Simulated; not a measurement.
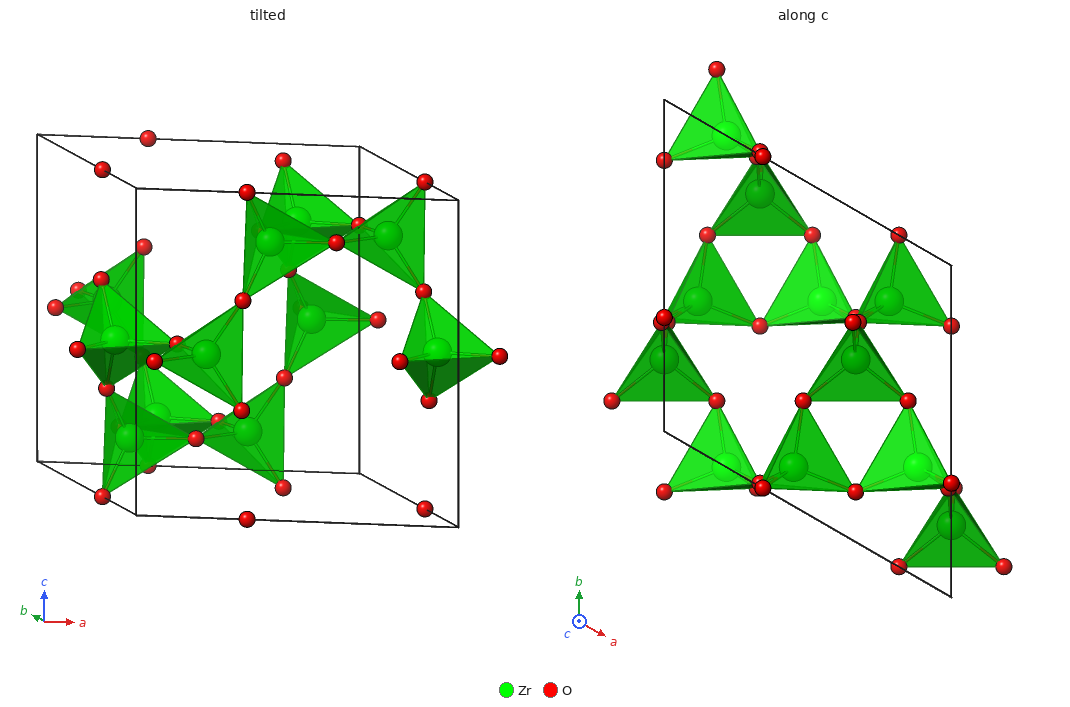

View slightly off an axis and along the c axis, drawn as a polyhedral model. The lines enclose the conventional unit cell; boundary atoms appear with their images. A few atoms beyond the faces are included.

ZrO2, space group R32 (No. 155), a = 9.77 Å, b = 9.77 Å, c = 9.82 Å, α = 90.00°, β = 90.00°, γ = 120.00°.

Run with DFT PBE, scalar-relativistic, plane waves, PAW and these settings: an energy cutoff of 420 eV, k-points about 0.16 Å⁻¹ apart, Gaussian smearing of 0.02 eV, no spin polarisation.

Question: Is the electronic structure metallic or gapped?

Answer: An insulator at this level, with a gap of 4.77 eV.

Question: State the hydrostatic pressure.

Answer: The computed pressure is 0.0 GPa, close to zero.

Its origin is a structure listed in the Materials Project, with elements exchanged, so it need not be a known form of the compound. Earlier steps of the study, as a rule a relaxation of our own, may have changed the cell and positions, so they can lie some per cent off the listed ones. It was the input of a calculation with the program.

Timing: the run behind this (9 atoms in its input, 2 SCF iterations) needed 55 s of wall time on 2 threads of Arm Neoverse V2, with a peak memory of 0.61 GiB. The host was shared, so the time is rough. The program was a development build.
